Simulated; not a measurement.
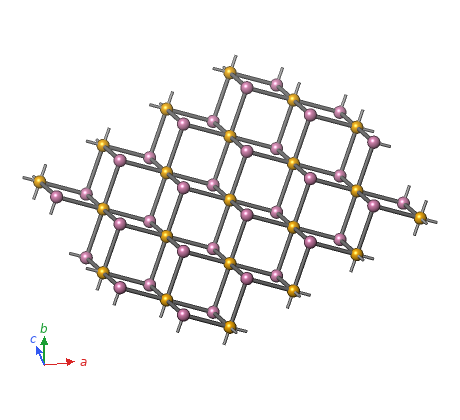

The net above was derived from one of the structures below (computed or model cells, partly hypothetical) by pruning terminal atoms and folding two-connected atoms into edges (only the bonds listed count; of a layer or chain structure one layer or chain is shown).

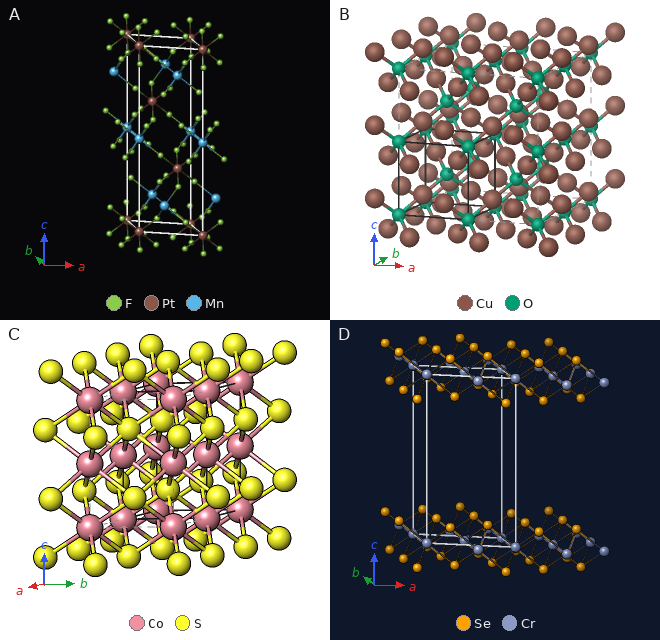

A: MnPtF6 (bonds: F–Mn below 2.3 Å and F–Pt below 2.1 Å)
B: Cu₂O (bonds: Cu–O below 2.1 Å)
C: CoS (bonds: Co–S below 2.6 Å)
D: CrSe₂ (bonds: Cr–Se below 2.8 Å)
All are geometries used in or obtained from electronic-structure calculations.

Which structure gives this net?

D, CrSe₂: a binodal (3,6)-connected, two-periodic (layers) net; Se is a 3-connected node; Cr is a 6-connected node, in the ratio 2:1. It is the kgd net, known from the layers of CdI2 (1T type). The others give a uninodal 6-connected, three-periodic net (A), a uninodal 4-connected, three-periodic net (B) and a binodal (6,6)-connected, three-periodic net (C).

Run times: 4 timed runs behind this (inputs of 4 to 8 atoms) took 4.1 s to 10 min of wall time each, on 2 threads (processor not recorded). The program was a development build.
